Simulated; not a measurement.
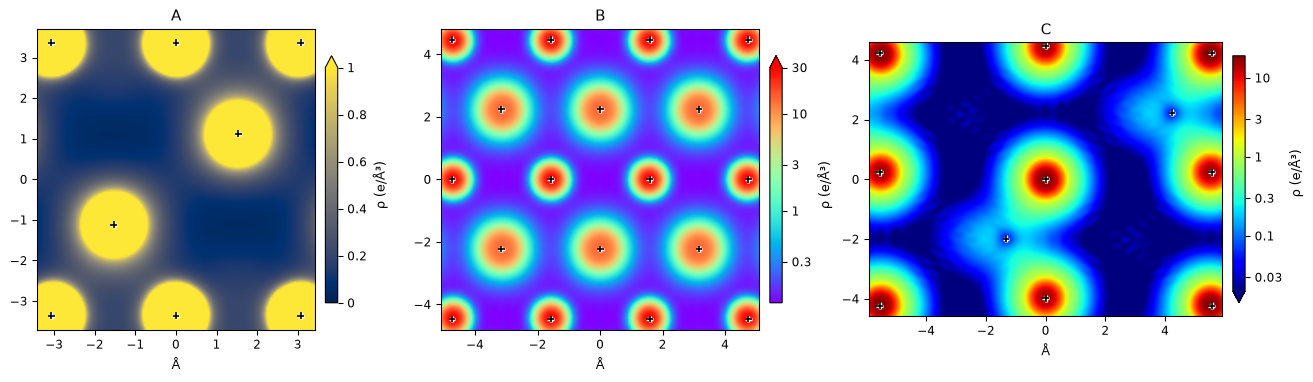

The valence pseudo-density of 3 systems, each on a plane through atoms (crosses mark nuclei in the plane).

These are results of DFT PBEsol, scalar-relativistic, plane waves, PAW, not measurements.

System 1: TiSb, the (110) plane of the conventional cell. Space group P6₃/mmc; changed on purpose from its base cell (volume × 0.94, shape and atoms relaxed); computed pressure about 7 GPa in this cell; computed without spin polarisation.

```xyz
4
Lattice="3.8816 0.0000 0.0000 -1.9408 3.3616 0.0000 0.0000 0.0000 6.1386" Properties=species:S:1:pos:R:3 pbc="T T T"
Ti    0.0000    0.0000    0.0000
Ti    0.0000    0.0000    3.0693
Sb    0.0000    2.2411    1.5347
Sb    1.9408    1.1205    4.6040
```

System 2: BeI$_{2}$, the (101) plane of the conventional cell. Space group Ibam; changed on purpose from its base cell (volume × 0.94, shape and atoms relaxed).

```
Be I
1.0
     6.01168    0.00000    0.00000
     0.00000   11.11985    0.00000
     0.00000    0.00000    5.95439
Be I
4 8
Direct
  0.00000 0.00000 0.25000
  0.50000 0.50000 0.75000
  0.00000 0.00000 0.75000
  0.50000 0.50000 0.25000
  0.22202 0.11990 0.00000
  0.72202 0.61990 0.50000
  0.27798 0.38010 0.50000
  0.77798 0.88010 0.00000
  0.72202 0.38010 0.00000
  0.22202 0.88010 0.50000
  0.27798 0.61990 0.00000
  0.77798 0.11990 0.50000
```

System 3: MgPd, the (011̄) plane of the conventional cell. Space group Pm-3m.

```
Mg Pd
1.0
     3.16000    0.00000    0.00000
     0.00000    3.16000    0.00000
     0.00000    0.00000    3.16000
Mg Pd
1 1
Direct
  0.00000 0.00000 0.00000
  0.50000 0.50000 0.50000
```

### Which map belongs to which system?

Panel A is system 1, TiSb: the plane holds Ti and Sb. Ti–Sb (2.72 Å): ρ is about 0.34 e/Å³ halfway. Panel B is system 3, MgPd: the plane holds Mg and Pd. Mg–Pd (2.74 Å): ρ is about 0.22 e/Å³ halfway, with its minimum of 0.16 e/Å³ about 1.1 Å from Mg. Panel C is system 2, BeI$_{2}$: the plane holds Be and I. Be–I (2.40 Å): ρ at the midpoint is about 0.54 e/Å³.

Wall-clock times: PBEsol single point (2 atoms), 6.7 s; PBEsol fixed-volume relaxation (2 runs, 4 to 6 atoms), 39 s to 2.2 min each. They ran on one thread of Arm Neoverse V1 or Arm Neoverse V2. Launch command: `dft run input.yaml --threads 1 --pin off --max-ram 2560MiB --backend cpu --events-out ev --progress --plain --runs-dir out`. The times give a sense of scale, and aren't a controlled comparison. The hosts were shared with other jobs. The program was a development build.
